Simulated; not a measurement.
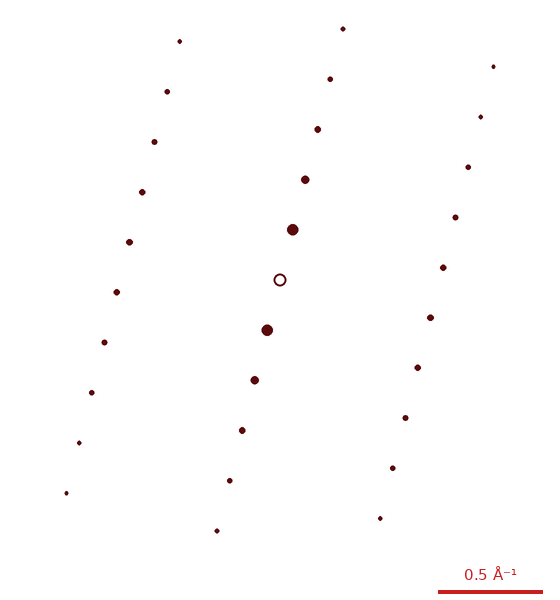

Kinematic zone-axis pattern, calculated for 300 keV electrons with B = 1 Å².

Question: What net do the spots form, and what spacings does it show?

Answer: The spots form a rectangular net whose two shortest vectors correspond to d = 4.01 Å and 1.34 Å, 90.0° apart.

Question: What is the point symmetry of the pattern, intensities included?

Answer: 2mm. A zero-layer kinematic pattern is always centrosymmetric (Friedel's law).

Question: Which crystal and zone produced it?

Answer: This cannot be fixed from one zone alone; the pattern is [221] of Rb, space group Im-3m (No. 229), a = 5.67 Å. The net vectors are 1 -1 0 and 1 1 -4. Structure: coordinates from a relaxation with DFT PBE, scalar-relativistic, plane waves, PAW.

Run time: the PBE cell relaxation behind this took 10 s (wall time) on one thread (processor not recorded). The program was a development build.
